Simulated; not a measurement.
System: BP, space group F-43m (No. 216).

Structure:
```xyz
2
Lattice="0.0000 2.2683 2.2683 2.2683 0.0000 2.2683 2.2683 2.2683 0.0000" Properties=species:S:1:pos:R:3 pbc="T T T"
B     0.0000    0.0000    0.0000
P     3.4024    3.4024    3.4024
```

How it was computed, with an electronic-structure code: homogeneous strain of a crystal along one Voigt pattern with engineering shear, fractional coordinates fixed, by plane-wave density functional theory with PAW datasets, free energies less that of the undisturbed cell; scalar-relativistic. Level: r2SCAN, no spin polarisation.

wave cutoff 500 eV; k mesh 10×10×10; occupations Gaussian; smearing width 0.05 eV; k shift (0, 0, 0) (mesh steps); start relaxed; strain pattern (0, 1, 0, 0, 0, 0) (xx yy zz yz xz xy with engineering shear).

What does the calculation give for the energy change against strain? The strain takes the values −0.040, −0.030, −0.020, −0.010, 0.000, 0.010, 0.020, 0.030, 0.035, 0.040.

The energy rises on both sides of the starting structure, which is therefore the lowest of these points. The energy change is 21.68 meV/atom at strain −0.040 and 20.43 meV/atom at 0.040; the lowest computed point is at strain 0.000 (0.00 meV/atom). The slope of stress against strain at the start, which at zero pressure is the clamped-ion constant C22, is 361 GPa.

| strain | energy change (meV/atom) |
| --- | --- |
| −0.040 | 21.68 |
| −0.030 | 12.11 |
| −0.020 | 5.34 |
| −0.010 | 1.33 |
| 0.000 | 0.00 |
| 0.010 | 1.31 |
| 0.020 | 5.19 |
| 0.030 | 11.58 |
| 0.035 | 15.70 |
| 0.040 | 20.43 |

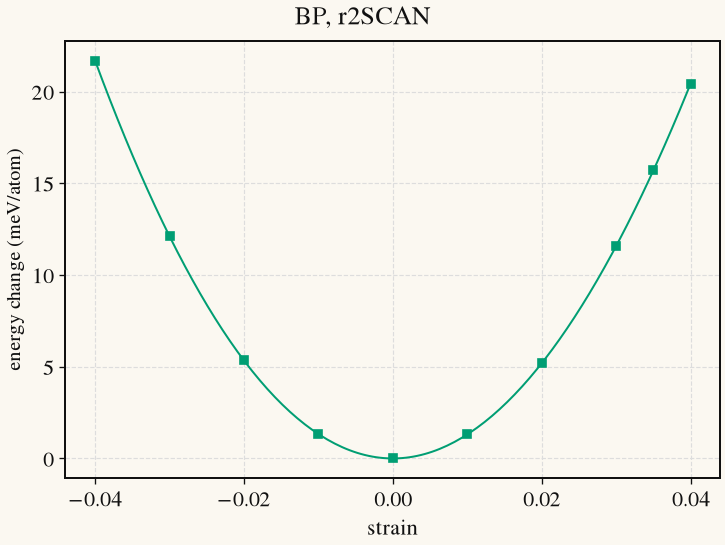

Timing: 10 of the runs behind this (r2SCAN single point; inputs of 2 atoms) needed 1.6 to 11 s of wall time each (median 8.5 s), on 1 to 2 threads of Arm Neoverse V2 or Intel Xeon at 2.5 GHz (Skylake/Cascade Lake). Launch command of the longest: `dft run input.yaml --threads 1 --pin off --max-ram 2560MiB --backend cpu --events-out ev --progress --plain --runs-dir out`. The hosts were shared with other jobs. The program was a development build.
